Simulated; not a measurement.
The calculation's input:

```
crystal:
  lattice:
    - [3.375311442, 0.0, 0.0]
    - [-1.687655721, 2.9231054544, 0.0]
    - [0.0, 0.0, 12.733901963]
  atoms:
    - { symbol: Mo, position: [0.6666666667, 0.3333333333, 0.2500372131] }
    - { symbol: Mo, position: [0.3333333333, 0.6666666667, 0.7499627869] }
    - { symbol: Se, position: [0.3333333333, 0.6666666667, 0.3815038453] }
    - { symbol: Se, position: [0.6666666667, 0.3333333333, 0.8814286561] }
    - { symbol: Se, position: [0.3333333333, 0.6666666667, 0.1185713439] }
    - { symbol: Se, position: [0.6666666667, 0.3333333333, 0.6184961547] }
basis:
  ecutwfc: 420
kpoints:
  mp_grid: { grid: [12, 12, 2] }
hamiltonian:
  xc: pbe
  dispersion: d3bj
scf:
  occupations: { method: gaussian, width: 0.05 }
output:
  forces: true
  stress: true
  eigenvalues: true
  write_density: true
  write_potential: true
  elf: true
  volumetric_format: npy
```

Command:

```sh
dft run input.yaml --threads 2 --pin off --max-ram 5120MiB --backend cpu --events-out ev --progress --plain --runs-dir out
```

Below, planes, directions and counts refer to the conventional cell (a = 3.38 Å, b = 3.38 Å, c = 12.73 Å, α = 90.00°, β = 90.00°, γ = 120.00°).

Space group P6₃/mmc (the run itself found P-3m1); a structure from a database of computed crystals, not necessarily the ambient phase; changed on purpose from its base cell (strain +0.030 along x and y, +0.000 along z, atoms carried along); not relaxed (largest force 0.5 eV/Å); computed pressure about −6 GPa in this cell; computed without spin polarisation.

Theory: DFT PBE+D3(BJ), scalar-relativistic, plane waves, PAW.

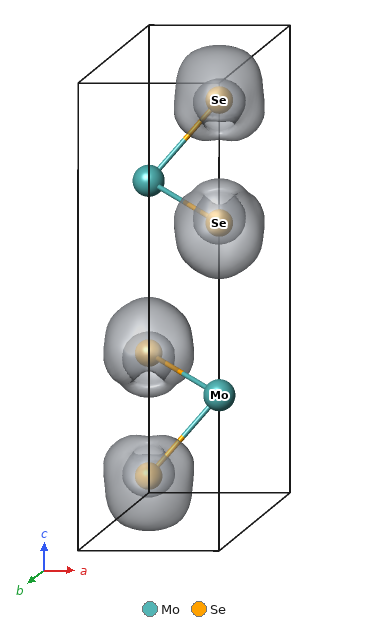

MoSe₂. Isosurface of the ELF at 0.7 (grey), seen at an oblique angle. Core shells and regions of very low density are left out. Sticks mark near contacts.

Question: Where are the electrons localised?

Answer: The ELF exceeds this value in four regions wrapped around Se (the valence shell of each), counted in one cell of 6 atoms. Any copies at cell faces, edges or corners count once. Profiles from the grid: Mo–Se (2.57 Å): the ELF is about 0.50 at the midpoint.

Question: Does the calculation make it a metal, or give it a gap?

Answer: It is gapped, with a Kohn–Sham gap of 0.74 eV on the k-point mesh (the band edges may lie off the mesh, which would make the gap smaller).

The PBE+D3(BJ) single point behind this (6 atoms in its input) needed 10 s on 2 threads of Intel Xeon at 2.7 GHz, with a peak memory of 0.55 GiB. The host was shared, so the time is rough. The program was a development build.
